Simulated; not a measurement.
The calculation's input:

```
crystal:
  lattice:
    - [0.0, 2.51619255, 2.454822]
    - [2.51619255, 0.0, 2.454822]
    - [2.51619255, 2.51619255, 0.0]
  atoms:
    - { symbol: Hf, position: [0.0, 0.0, 0.0] }
    - { symbol: "N", position: [0.75, 0.75, 0.75] }
basis:
  ecutwfc: 420
kpoints:
  mp_grid: { grid: [16, 16, 16] }
hamiltonian:
  xc: lda
scf:
  occupations: { method: gaussian, width: 0.15 }
output:
  forces: true
  stress: true
  eigenvalues: true
  write_density: true
  write_potential: true
  elf: true
  volumetric_format: npy
```

Launched as:

```sh
dft run input.yaml --threads 1 --pin off --max-ram 2560MiB --backend cpu --events-out ev --progress --plain --runs-dir out
```

Below, planes, directions and counts refer to the conventional cell (a = 3.56 Å, b = 3.56 Å, c = 4.91 Å, α = 90.00°, β = 90.00°, γ = 90.00°).

Space group I-4m2; a structure from a database of computed crystals, not necessarily the ambient phase; changed on purpose from its base cell (strain +0.025 along x and y, +0.000 along z, atoms carried along); computed pressure about −17 GPa in this cell; computed without spin polarisation.

Theory: DFT LDA, scalar-relativistic, plane waves, PAW.

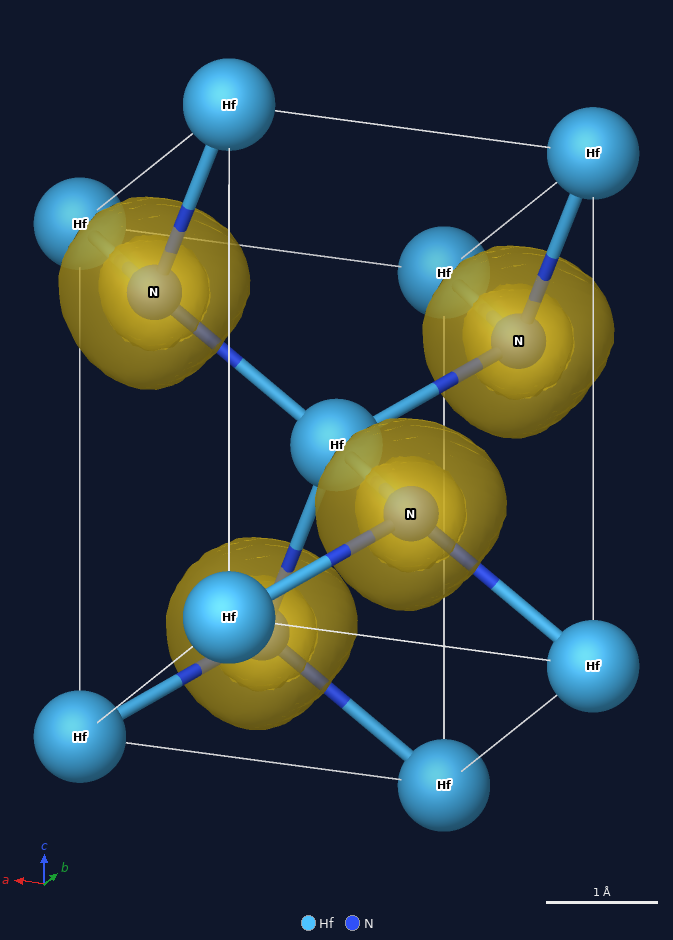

HfN. Isosurface of the electron localisation function at 0.75 (yellow), seen at an oblique angle. Only the valence region is drawn (cores and ρ < 0.01 e/Å³ removed). Sticks mark near contacts.

Core electrons are frozen (PAW), and the valence fields are smoothed inside the atomic spheres.

What do the ELF domains correspond to?

At this value the surface marks out two regions wrapped around N (the valence shell of each), counted in one cell of 4 atoms. Any copies at cell faces, edges or corners count once.

Values along some short contacts:
Hf–N (2.16 Å): the ELF peaks at about 0.80 in the valence shell of N, 0.6 Å from its nucleus, and drops to about 0.20 between the two atoms: no shared electron pair shows on this line.

Cost: the LDA single point behind this (2 atoms in its input) needed 40 s (wall time) on one thread of Intel Xeon at 2.7 GHz, with a peak memory of 0.5 GiB. The host was shared, so the time is rough. The program was a development build.
